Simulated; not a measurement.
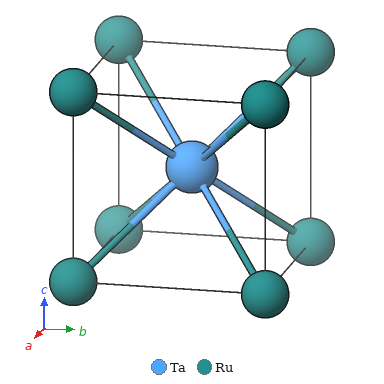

System: TaRu, space group Pm-3m (No. 221). The picture shows the cell.

The given structure:
```yaml
crystal:
  lattice:
    - [3.18700, 0.00000, 0.00000]
    - [0.00000, 3.18700, 0.00000]
    - [0.00000, 0.00000, 3.18700]
  atoms:
    - { symbol: Ta, position: [0.50000, 0.50000, 0.50000] }
    - { symbol: Ru, position: [0.00000, 0.00000, 0.00000] }
```

Method: all atoms of one element of a crystal moved along a line, all else fixed, by plane-wave density functional theory with PAW datasets, free energies less that of the undisturbed cell, pressure positive in compression; scalar-relativistic. Level: PBEsol, no spin polarisation.

wave cutoff 420 eV; k mesh 16×16×16; occupations Gaussian; smearing width 0.15 eV; k shift (0, 0, 0) (mesh steps); start as given; moved element Ta; direction (0.7071, 0.7071, 0) (Cartesian unit vector).

The points at displacement −0.075, −0.025, 0.05 and 0.1 follow from computed ones by symmetry.

What does the calculation give for the energy change, force along the direction (sum over moved atoms) and pressure against displacement? The displacement takes the values −0.1000, −0.0750, −0.0500, −0.0250, 0.0000, 0.0125, 0.0250, 0.0375, 0.0500, 0.0625, 0.0750, 0.0875, 0.1000 Å.

The energy change is 0.0180 eV/cell at displacement −0.1000 Å and 0.0180 eV/cell at 0.1000 Å; the lowest computed point is at displacement 0.0000 Å (0.0000 eV/cell), and no other minimum shows. The force along the direction (sum over moved atoms) falls from 0.3707 eV/Å at displacement −0.1000 Å to −0.3707 eV/Å at 0.1000 Å, and changes sign near 0.000 Å. The pressure goes from −10.310 GPa at displacement −0.1000 Å to −10.310 GPa at 0.1000 Å, not monotonically, with a low of −10.982 GPa at 0.0000 Å. The harmonic force constant k (E = k x²/2 near the start) is 3.5 eV/Å².

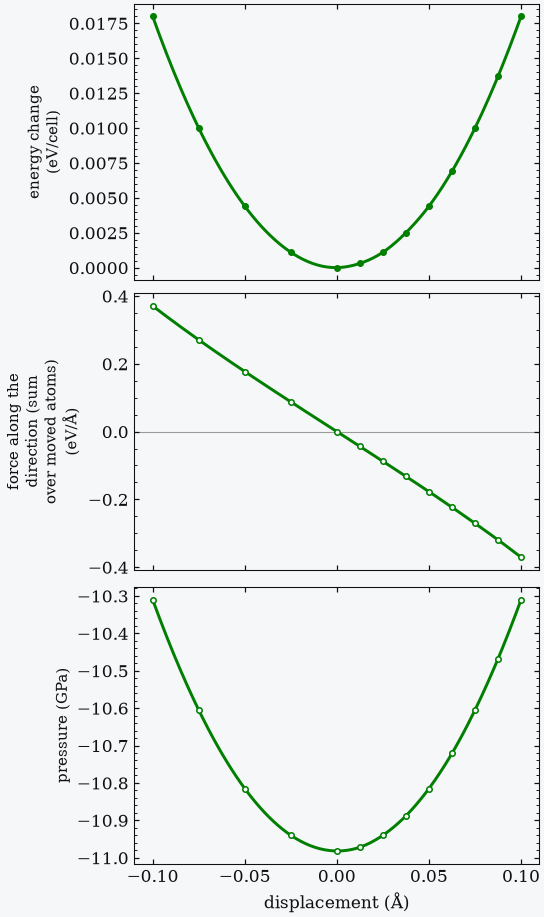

Note: reference crystal is not relaxed.

Cost: 9 of the runs behind this (PBEsol single point; inputs of 2 atoms) took 6.8 to 52 s of wall time each (median 44 s), on one thread of Arm Neoverse V1. Launch command: `dft run input.yaml --threads 1 --pin off --max-ram 2560MiB --backend cpu --events-out ev --progress --plain --runs-dir out`. The hosts were shared with other jobs. The program was a development build.
